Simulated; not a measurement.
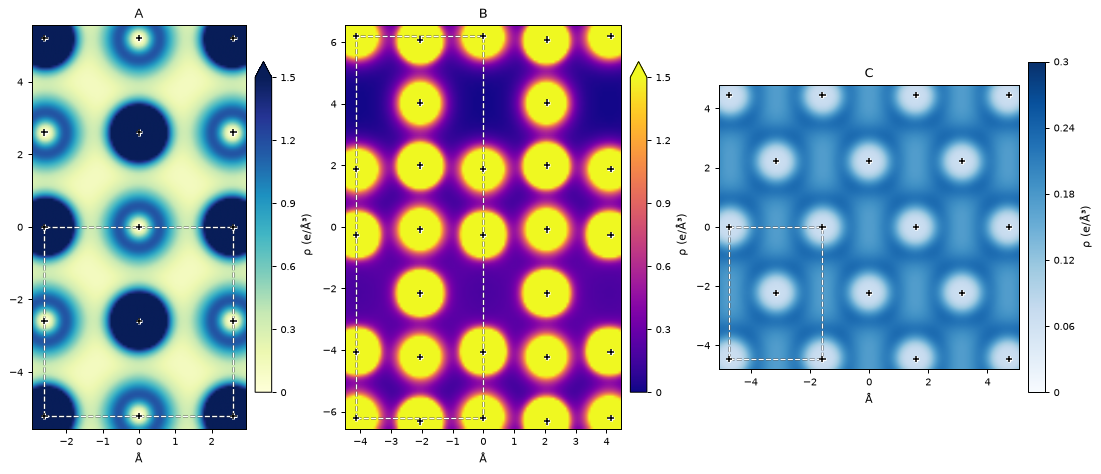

The valence electron density of 3 systems, each on a plane through atoms (crosses mark nuclei in the plane).

Computed with Kohn-Sham DFT of a periodic cell, PBEsol, built-in PAW.

System 1: YS, the (100) plane of the conventional cell. Space group Fm-3m; computed pressure about 20 GPa in this cell.

```
Y S
1.0
     5.20833    0.00000    0.00000
     0.00000    5.20833    0.00000
     0.00000    0.00000    5.20833
Y S
4 4
Direct
  0.50000 0.00000 0.00000
  0.00000 0.50000 0.00000
  0.00000 0.00000 0.50000
  0.50000 0.50000 0.50000
  0.00000 0.00000 0.00000
  0.50000 0.50000 0.00000
  0.50000 0.00000 0.50000
  0.00000 0.50000 0.50000
```

System 2: TiO, the (101) plane of the conventional cell. Space group C2/m; a cell that goes back to a database of computed crystals (as listed there, or changed since), not necessarily the ambient phase; not relaxed (largest force 0.5 eV/Å); computed pressure about −5 GPa in this cell.

```yaml
crystal:
  lattice:
    - [9.32016, 0.00000, 0.00000]
    - [0.00000, 4.13376, 0.00000]
    - [-1.75662, 0.00000, 5.57801]
  atoms:
    - { symbol: Ti, position: [0.00000, 0.00000, 0.50000] }
    - { symbol: Ti, position: [0.50000, 0.50000, 0.50000] }
    - { symbol: Ti, position: [0.34176, 0.00000, 0.17815] }
    - { symbol: Ti, position: [0.84176, 0.50000, 0.17815] }
    - { symbol: Ti, position: [0.15824, 0.50000, 0.82185] }
    - { symbol: Ti, position: [0.65824, 0.00000, 0.82185] }
    - { symbol: Ti, position: [0.35549, 0.00000, 0.67183] }
    - { symbol: Ti, position: [0.85549, 0.50000, 0.67183] }
    - { symbol: Ti, position: [0.14451, 0.50000, 0.32817] }
    - { symbol: Ti, position: [0.64451, 0.00000, 0.32817] }
    - { symbol: O, position: [0.17428, 0.00000, 0.34665] }
    - { symbol: O, position: [0.67428, 0.50000, 0.34665] }
    - { symbol: O, position: [0.32572, 0.50000, 0.65335] }
    - { symbol: O, position: [0.82572, 0.00000, 0.65335] }
    - { symbol: O, position: [0.17674, 0.00000, 0.83084] }
    - { symbol: O, position: [0.67674, 0.50000, 0.83084] }
    - { symbol: O, position: [0.32326, 0.50000, 0.16916] }
    - { symbol: O, position: [0.82326, 0.00000, 0.16916] }
    - { symbol: O, position: [0.00000, 0.50000, 0.00000] }
    - { symbol: O, position: [0.50000, 0.00000, 0.00000] }
```

System 3: Al, the (101) plane of the conventional cell. Space group Im-3m; a cell that goes back to a database of computed crystals (as listed there, or changed since), not necessarily the ambient phase; computed pressure about 5 GPa in this cell.

```
Al
1.0
     3.14935    0.00000    0.00000
     0.00000    3.14935    0.00000
     0.00000    0.00000    3.14935
Al
2
Cartesian
  0.0000 0.0000 0.0000
  1.5747 1.5747 1.5747
```

> Match each panel to its system.

Panel A is system 1, YS: the plane holds Y and S. Y–S (2.60 Å): ρ is about 0.34 e/Å³ halfway. Panel B is system 2, TiO: the plane holds Ti and O. Ti–O (2.05 Å): ρ is about 0.53 e/Å³ halfway. Panel C is system 3, Al: the plane holds Al. Al–Al (2.73 Å): ρ at the midpoint is about 0.22 e/Å³.

Wall time of the runs: PBEsol cell relaxation (2 runs), 1.5 to 3.2 s each on 2 threads; PBEsol single point (10 atoms), 11 s on 4 threads. They ran on Arm Neoverse V2. Launch command of the longest: `dft run input.yaml --threads 4 --pin off --max-ram 11264MiB --backend cpu --events-out ev --progress --plain --runs-dir out`. This isn't a like-for-like benchmark. The hosts were shared with other jobs. The program was a development build.
